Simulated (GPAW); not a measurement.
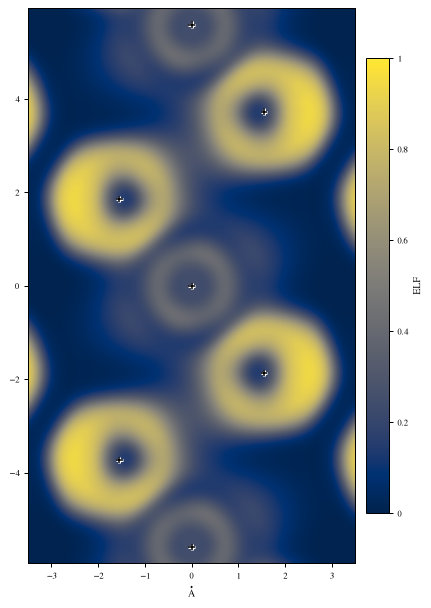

The electron localisation function on a plane through atoms (crosses mark nuclei in the plane).

Computed with Kohn-Sham DFT of a periodic cell, PBEsol, PAW data sets made by gpaw-setup for the functional in GPAW 26.7.0.

Candidates:
A. MoS2, a = 3.23 Å, b = 3.23 Å, c = 6.31 Å, α = 90.00°, β = 90.00°, γ = 120.00°. Space group P-3m1; a cell that goes back to a database of computed crystals (as listed there, or changed since), not necessarily the ambient phase; computed pressure about −4 GPa in this cell.
B. YSb, a = 6.19 Å, b = 6.19 Å, c = 6.19 Å, α = 90.00°, β = 90.00°, γ = 90.00°. Space group Fm-3m; computed pressure about −2 GPa in this cell.

> Which candidate gave the map?

Candidate A: MoS2 on the (110) plane of the conventional cell, which holds Mo and S. Mo–S (2.42 Å): the ELF peaks at about 0.80 in the valence shell of S, 0.8 Å from its nucleus, and is about 0.40 at the midpoint.

Wall times: PBEsol single point (3 atoms), 38 s; PBEsol band structure (2 atoms), 82 s. They ran on one thread of Arm Neoverse V1. Each time covers all that its run computed. The hosts were shared with other jobs.
